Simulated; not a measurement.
```
Fe Co
1.0
     4.03383    0.00000    0.00000
     0.00000    4.03383    0.00000
     0.00000    0.00000    2.83775
Fe Co
3 1
Cartesian
  2.0169 2.0169 0.0000
  2.0169 0.0000 1.4189
  0.0000 2.0169 1.4189
  0.0000 0.0000 0.0000
```

Space group P4/mmm; a structure taken from a database or generated by program, which may or may not match a known phase; computed pressure about −17 GPa in this cell; spin-polarised.

All numbers below come from DFT LDA, scalar-relativistic, plane waves, PAW.

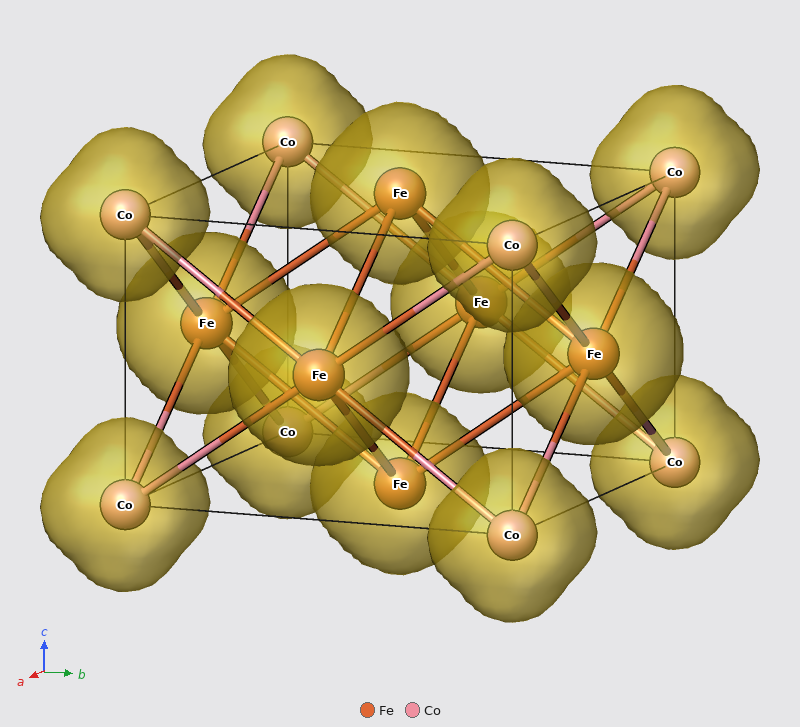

Fe3Co. Isosurface of the spin density (up minus down) at +0.15 e/Å³ (yellow), seen slightly off an axis. Sticks mark near contacts.

Core electrons are frozen (PAW), and the valence fields are smoothed inside the atomic spheres.

Q: Describe the spin distribution.

A: The largest spin moments sit on Fe: +2.6 μB (×2) and +2.3 μB; Co: +1.8 μB in one cell of 4 atoms: parallel main moments (a ferromagnetic arrangement) in this solution. The cell of the calculation (4 atoms) carries 9.2 μB of net spin moment.

Time and hardware: the LDA single point behind this (4 atoms in its input) took 3.7 min of wall time on one thread of Arm Neoverse V2, with a peak memory of 0.97 GiB. The host was shared, and the program was a development build.
